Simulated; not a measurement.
# Co: what the fields show

Input file:

```
crystal:
  lattice:
    - [2.406018497, 0.0, 0.0]
    - [-1.2030092485, 2.0836731404, 0.0]
    - [0.0, 0.0, 4.3146605389]
  atoms:
    - { symbol: Co, position: [0.6165319731, 0.3333333333, 0.25], spin: 1.86 }
    - { symbol: Co, position: [0.3834680269, 0.6666666667, 0.75], spin: 1.86 }
basis:
  ecutwfc: 520.0
kpoints:
  mp_grid: { grid: [21, 21, 12] }
hamiltonian:
  xc: pbe
  pseudopotentials: { kind: paw, paw: { folder: soft_1 } }
scf:
  occupations: { method: gaussian, width: 0.15 }
output:
  forces: true
  stress: true
  eigenvalues: true
  populations: true
  write_density: true
  write_potential: true
  elf: true
  volumetric_format: npy
magnetization:
  spin_polarized: true
```

Launched as:

```sh
dft run input.yaml --threads 2 --pin off --max-ram 4096MiB --backend cpu --events-out ev --progress --plain --runs-dir out
```

Below, planes, directions and counts refer to the conventional cell (a = 2.41 Å, b = 4.31 Å, c = 2.41 Å, α = 90.00°, β = 120.00°, γ = 90.00°).

Space group P2₁/m; a point of a scan over the structure, not its minimum; a structure from a database of computed crystals, not necessarily the ambient phase; changed on purpose from its base cell (mode 4 frozen in at -0.125 Å, strain +e along z and -e/2 along x and y +0.0700); not relaxed (largest force 0.4 eV/Å); computed pressure about 5 GPa in this cell; the SCF solution may not be the lowest one; PAW files of the earlier set (soft_1); spin-polarised.

Method: DFT PBE, scalar-relativistic, plane waves, PAW.

In a PAW calculation such maps are meaningful between the atoms, not at the nuclei.

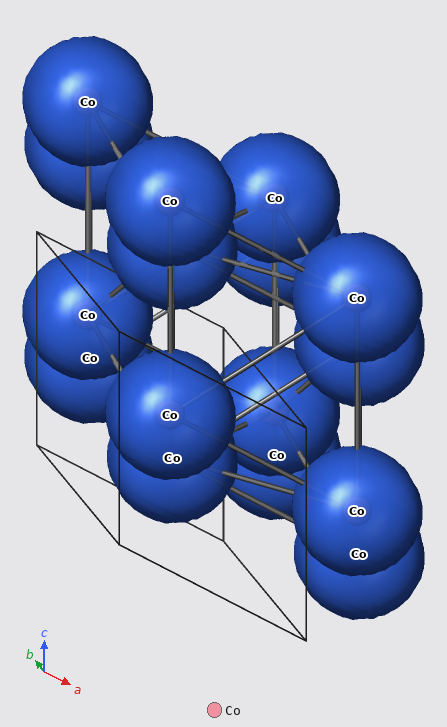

Figure 1. Isosurface of the magnetisation density (up minus down) at +0.2 e/Å³ (blue), seen slightly off an axis. Sticks mark near contacts.

Where is the spin, and how is it ordered?

The spin density sits on Co: +1.7 μB (×2) in one cell of 2 atoms: parallel moments (a ferromagnetic arrangement) in this solution. The cell of the calculation (2 atoms) carries 3.3 μB of net spin moment.

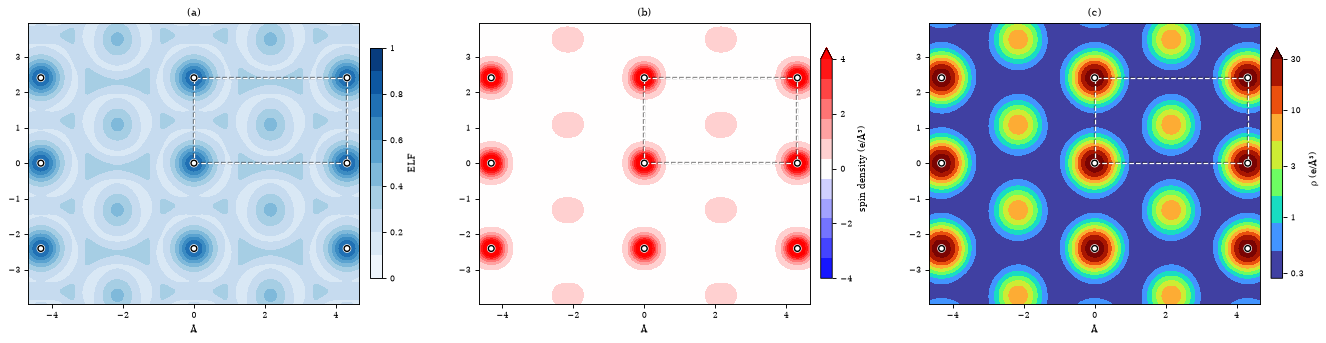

Figure 2. (a) electron localisation function; (b) spin density; (c) valence pseudo-density on the (100) plane of the conventional cell. Circles mark the nuclei in the plane (Co).

What does the map show?

- The plane passes through Co nuclei.
- Atoms just off the plane (Co, 0.5 Å away) can leave unmarked features too.
- Co–Co (2.41 Å): ρ is about 0.4 e/Å³ halfway; the ELF is about 0.25 at the midpoint: no localised pair shows between them.
- Between the atoms the lowest density in this plane is 0.27 e/Å³.
- The features right at Co lie inside the PAW spheres, where the map follows smoothed inner orbitals and isn't to be read closely.

Time and hardware: the PBE single point behind this (2 atoms in its input) needed 48 s of wall time on 2 threads of Intel Xeon 6975P-C (Granite Rapids), with a peak memory of 1.7 GiB. The host was shared, and the program was a development build.
